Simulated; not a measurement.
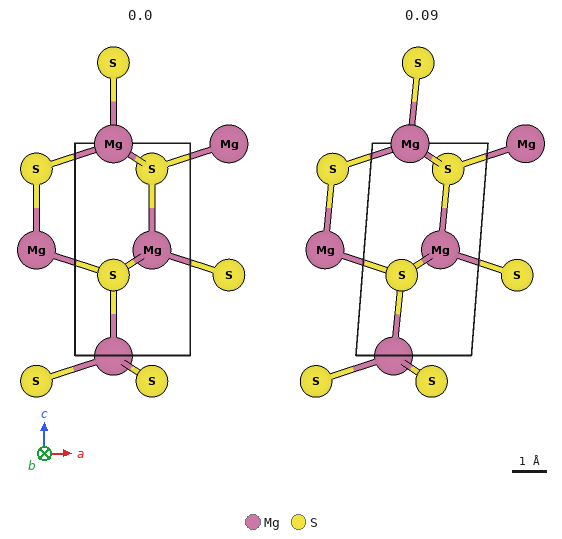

A crystal of MgS (set up in P6_3mc), under shear of c along a (cell held, atoms relaxed), with energies (extrapolated to zero smearing) counted from the relaxed crystal, which is the row at zero. The picture shows the first and the last member. The picture is a ball-and-stick view of the cell of the calculation, seen along the b axis.

Computed with an electronic-structure code: DFT PBEsol, scalar-relativistic, plane waves, PAW. Set-up: plane-wave cutoff 420 eV; k-point mesh 9 × 9 × 4; occupations gaussian; smearing width 0.02 eV; no spin polarisation; atoms relaxed in a fixed cell; force threshold 0.008 eV/Å.

| strain | energy (meV/atom) | a (Å) | c (Å) | band gap (eV) |
| --- | --- | --- | --- | --- |
| 0.0 | 0.00 | 4.029 | 6.415 | 3.30 |
| 0.015 | 0.28 | 4.029 | 6.416 | 3.29 |
| 0.03 | 1.12 | 4.029 | 6.418 | 3.27 |
| 0.045 | ? | ? | ? | ? |
| 0.06 | 4.45 | 4.029 | 6.427 | 3.20 |
| 0.09 | 9.93 | 4.029 | 6.441 | 3.12 |

Question: Estimate the missing row from the others, and compare with the calculation.

Answer: A parabola through three neighbouring rows (0.015, 0.03, 0.06) gives, with Lagrange weights, (−0.3333)(0.28) + (1.0000)(1.12) + (0.3333)(4.45) = 2.51 meV/atom. The calculation gives 2.51 meV/atom (a = 4.029 Å, c = 6.422 Å). The estimate is right to the digits shown. For the gap a parabola through the rows 0.015, 0.03, 0.06 gives 3.24 eV, and the calculation 3.24 eV (semilocal gaps, lower than measured ones as a rule). From the first member to the last: Mg–S 2.445 → 2.461 Å, Mg–S 2.445 → 2.440 Å.

The whole series:

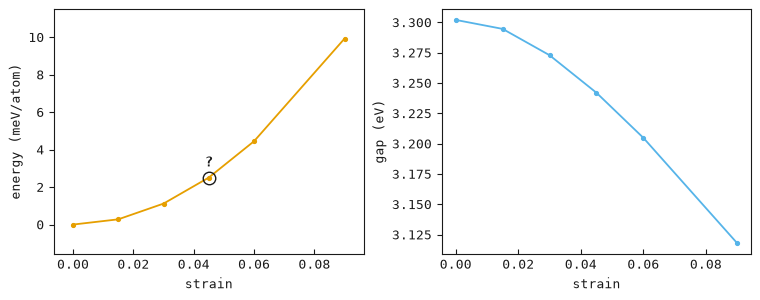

Wall-clock times with 4 atoms in the input, where recorded: PBEsol single point, 2.9 s on one thread of Arm Neoverse V2; PBEsol relaxation (5 runs), 35 to 46 s each on one thread of Intel Xeon Platinum 8175M (Skylake/Cascade Lake). Launch command: `dft run input.yaml --threads 1 --pin off --max-ram 2560MiB --backend cpu --events-out ev --progress --plain --runs-dir out`. This isn't a like-for-like benchmark. The hosts were shared, so the times are rough. The program was a development build.
